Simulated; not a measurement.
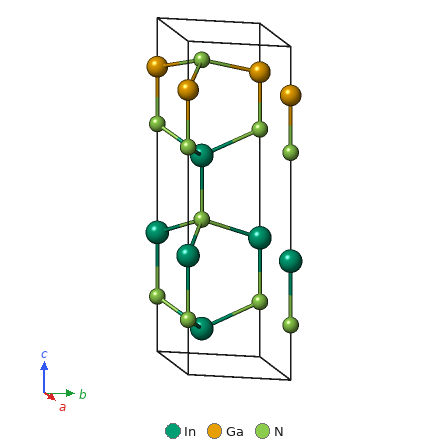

System: In₃GaN₄, space group P3m1 (No. 156). The picture shows the cell.

Structure:
```yaml
crystal:
  lattice:
    - [-3.45510, 0.00000, 0.00000]
    - [-1.72755, -2.99221, 0.00000]
    - [0.00000, 0.00000, 11.24860]
  atoms:
    - { symbol: In, position: [0.00000, 0.00000, 0.35670] }
    - { symbol: In, position: [0.33333, 0.33333, 0.61618] }
    - { symbol: In, position: [0.33333, 0.33333, 0.09702] }
    - { symbol: Ga, position: [0.00000, 0.00000, 0.85366] }
    - { symbol: N, position: [0.00000, 0.00000, 0.68232] }
    - { symbol: N, position: [0.00000, 0.00000, 0.16483] }
    - { symbol: N, position: [0.33333, 0.33333, 0.90298] }
    - { symbol: N, position: [0.33333, 0.33333, 0.42430] }
```

Calculation: rigid opening of a crystal across a plane by lengthening cell vector c along the normal, one cut a cell, unrelaxed, by plane-wave density functional theory with PAW datasets, free energies less that of the undisturbed cell; scalar-relativistic. Level: r2SCAN, no spin polarisation.

```csv
setting,value
wave cutoff,500 eV
k mesh,11×11×3
occupations,Gaussian
smearing width,0.03 eV
k shift,"(0, 0, 0) (mesh steps)"
start,relaxed
height of the cut,0 (fraction of cell vector c)
```

What does the calculation give for the separation energy, traction and gap on the k mesh against opening? The opening takes the values −0.30, −0.15, 0.00, 0.25, 0.50, 0.75, 1.00, 1.50, 2.00, 3.00, 4.50, 6.00 Å.

The energy levels off at about 4820 mJ/m², the work of separating the two rigid halves, or 2410 mJ/m² for each new face on average. The energy rises on both sides of the starting structure, which is therefore the lowest of these points. The separation energy is 1186.9 mJ/m² at opening −0.30 Å and 4816.2 mJ/m² at 6.00 Å; the lowest computed point is at opening 0.00 Å (0.0 mJ/m²). The traction goes from −99 GPa at opening −0.30 Å to 0 GPa at 6.00 Å, not monotonically, with a high of 30 GPa at 0.50 Å.

```
opening (Å)  separation energy (mJ/m²)  traction (GPa)  gap on the k mesh (eV)
      -0.30                     1186.9             -99                   0.161
      -0.15                      231.9             -35                   0.246
       0.00                        0.0               0                   0.278
       0.25                      363.8              24                   0.151
       0.50                     1062.3              30                   0.000
       0.75                     1798.5              28                   0.000
       1.00                     2466.8              25                   0.000
       1.50                     3485.6              16                   0.000
       2.00                     4118.5               9                   0.000
       3.00                     4631.4               2                   0.000
       4.50                     4778.2               0                   0.000
       6.00                     4816.2               0                   0.000
```

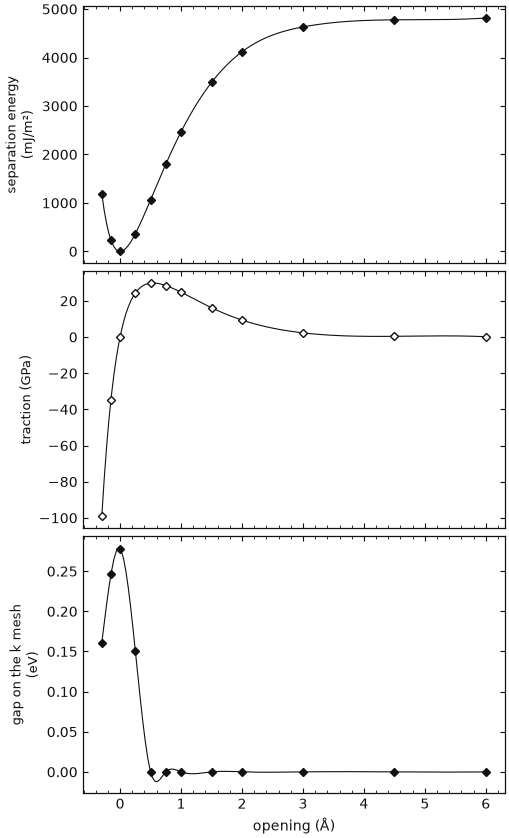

Caveats: narrow smearing for a metal; odd k mesh can miss points on the zone edge.

Run times: 12 of the runs behind this (r2SCAN single point; inputs of 8 atoms) needed 10 to 25 s of wall time each (median 14 s), on 2 threads of Intel Xeon 6975P-C (Granite Rapids). Launch command: `dft run input.yaml --threads 2 --pin off --max-ram 5120MiB --backend cpu --events-out ev --progress --plain --runs-dir out`. The hosts were shared, and the program was a development build.
